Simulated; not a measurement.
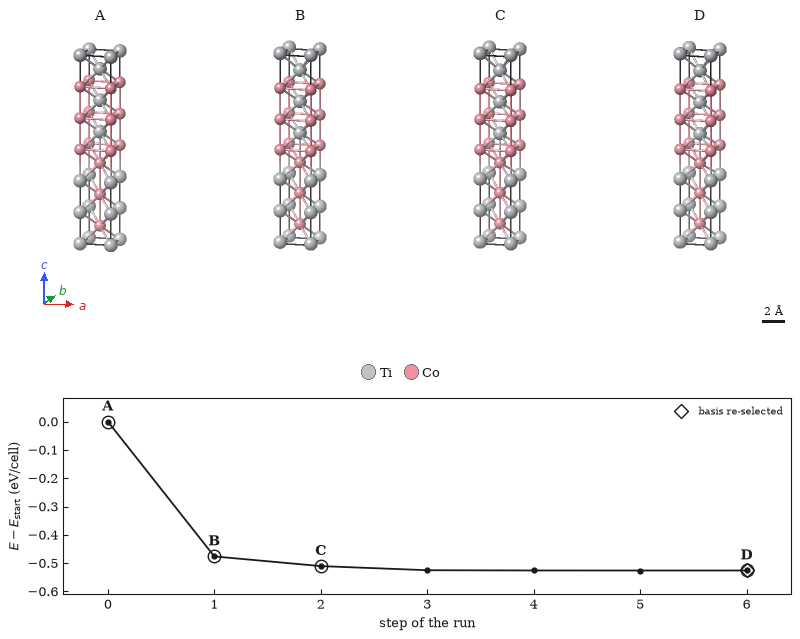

Frames of a relaxation of an interface cell of composition TiCo, marked on the history of the run. The picture is a ball-and-stick view of the cell of the calculation, seen slightly off an axis.

Case: antiphase boundary on (0 0 1), species swapped.

Level of theory: DFT PBE, scalar-relativistic, plane waves, PAW.

Input file:
```yaml
crystal:
  lattice:
    - [2.9855872933, 0.0, 0.0]
    - [0.0, 2.9855872933, 0.0]
    - [0.0, 0.0, 17.9135237596]
  atoms:
    - { symbol: Ti, position: [0.0, 0.0, 0.0] }
    - { symbol: Co, position: [0.5, 0.5, 0.0833333333], spin: 1.09 }
    - { symbol: Ti, position: [0.0, 0.0, 0.1666666667] }
    - { symbol: Co, position: [0.5, 0.5, 0.25], spin: 1.09 }
    - { symbol: Ti, position: [0.0, 0.0, 0.3333333333] }
    - { symbol: Co, position: [0.5, 0.5, 0.4166666667], spin: 1.09 }
    - { symbol: Co, position: [0.0, 0.0, 0.5], spin: 1.09 }
    - { symbol: Ti, position: [0.5, 0.5, 0.5833333333] }
    - { symbol: Co, position: [0.0, 0.0, 0.6666666667], spin: 1.09 }
    - { symbol: Ti, position: [0.5, 0.5, 0.75] }
    - { symbol: Co, position: [0.0, 0.0, 0.8333333333], spin: 1.09 }
    - { symbol: Ti, position: [0.5, 0.5, 0.9166666667] }
basis:
  ecutwfc: 420
kpoints:
  mp_grid: { grid: [12, 12, 2] }
hamiltonian:
  xc: pbe
scf:
  occupations: { method: gaussian, width: 0.1 }
output:
  forces: true
  stress: true
  eigenvalues: true
  populations: true
  write_density: true
  write_potential: true
  elf: true
  volumetric_format: npy
magnetization:
  spin_polarized: true
relax:
  adjacent_minimum: "off"
  f_tol: 0.02
  max_steps: 45
  cell: { fix: [a, b, alpha, beta, gamma], stress_tol: 0.1 }
```

Launched with:
```bash
dft run input.yaml --threads 2 --pin off --max-ram 5120MiB --backend cpu --events-out ev --progress --plain --runs-dir out
```

What happens along the run?

The largest moves relative to the cell, 0.22 Å, are those of Co2 and Co11. Co11 goes along −c. Largest moves by element: Co 0.22 Å, Ti 0.19 Å. The drawn cell changes as follows: a = b unchanged at 2.986 Å, c 17.914 → 17.895 Å (−0.1 %); the volume changes by −0.1 %. Near-neighbour distances that change, for instance: Ti1–Ti12 2.586 → 2.782 Å, Co6–Ti8 2.986 → 2.802 Å, Co4–Co6 2.986 → 2.841 Å, Co7–Ti8 2.586 → 2.471 Å. After 5 accepted moves (6 points after the start) the energy has fallen by 0.526 eV per cell of the calculation. Largest force component: 1.9 eV/Å at the start, 0.00045 eV/Å at the end. The pressure goes from 0.75 to 0.70 GPa. The SCF was repeated once at an unchanged geometry on a basis and grid sized afresh for the cell, which shifted the energy by 0.1 meV per cell of the calculation at most. Energy changes below include the shifts from bases selected anew. From step 0 to 1: Co atoms move most (0.16 Å), volume +0.2 %, energy −0.476 eV per cell of the calculation. From step 1 to 2: Co atoms move most (0.05 Å), energy −34.2 meV per cell of the calculation. From step 2 to 6: Co atoms move most (0.04 Å), volume −0.2 %, energy −15.5 meV per cell of the calculation.

The PBE cell relaxation behind this (12 atoms in its input) took 19 min of wall time on 2 threads of Intel Xeon Platinum 8259CL (Skylake/Cascade Lake), with a peak memory of 1.7 GiB. The host was shared, so the time is rough. The program was a development build.
